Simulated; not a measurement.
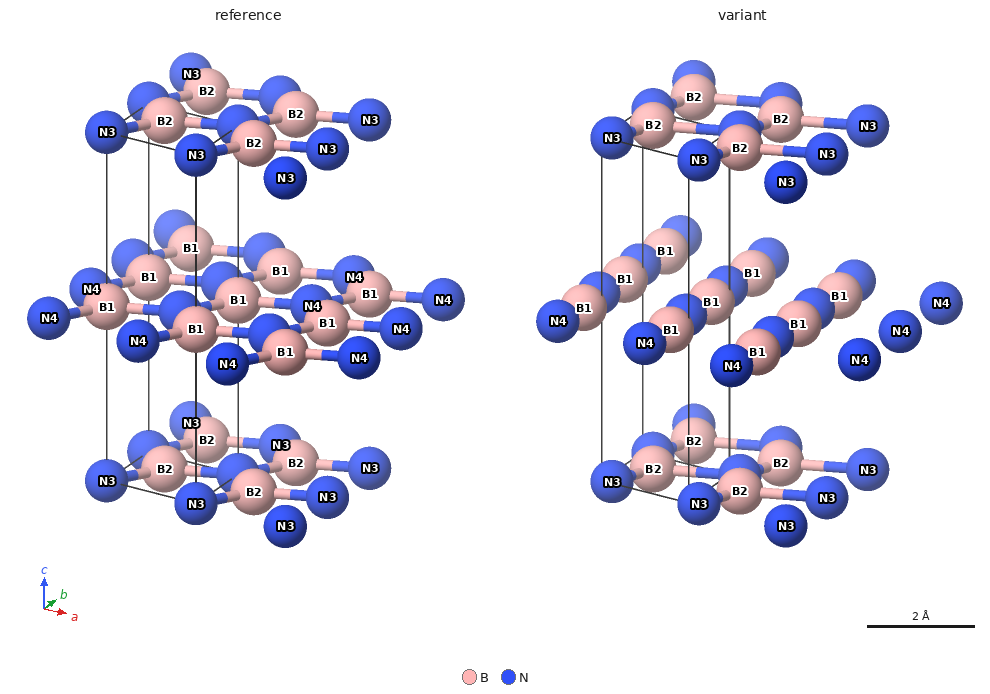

Left: a symmetric starting cell of BN. Right: the same structure after one change, at the same scale. Style: ball-and-stick. Shown: the cell of the calculation, repeated 2 × 2 × 1 with one cell outlined, slightly off an axis.

Level of theory: DFT PBE, scalar-relativistic, plane waves, PAW. Set-up: plane-wave cutoff 420 eV; k-point mesh 12 × 12 × 4; occupations gaussian; smearing width 0.02 eV; no spin polarisation.

Q: What distinguishes the right structure from the left one?

A: The cell is strained by −1.4 % along c, −2.8 % along [2 1 0], −3.0 % along b (volume −7.0 %) and atoms are displaced by up to 0.36 Å (root mean square over those that move 0.24 Å) relative to the cell: B1 0.36 Å along [−2 −1 0], N4 0.24 Å along [2 1 0]. No relaxation follows. The starting cell wasn't computed here and needn't be at equilibrium, so the pressure needn't be due to the change alone.

Q: What does the change do?

A: The pressure is 73.0 GPa (not all of it need come from the change, since the unchanged cell can be under pressure at this level too). The principal stresses (compression positive) are 161.7 GPa along b, 54.2 GPa along [2 1 0], 3.0 GPa along c. The largest forces, 7.9 eV/Å, act on B2 and N3; on N3 it points along [−2 −1 0]. The forces mostly point back along the displacements (cosine −0.71). Among the bonded contacts that change: B–N 1.449 → 1.222 to 2.008 Å. Contacts break: B1–N4 (1.45 → 2.01 Å). The space group (tolerance 0.01 Å) goes from P-6m2 (No. 187) to Amm2 (No. 38).

Run time: the PBE single point behind this (4 atoms in its input) took 4.1 s on one thread (processor not recorded). The command was `dft run input.yaml --threads 1 --pin off --max-ram 1331MiB --backend cpu --events-out ev --progress --plain --runs-dir out`. The program was a development build.
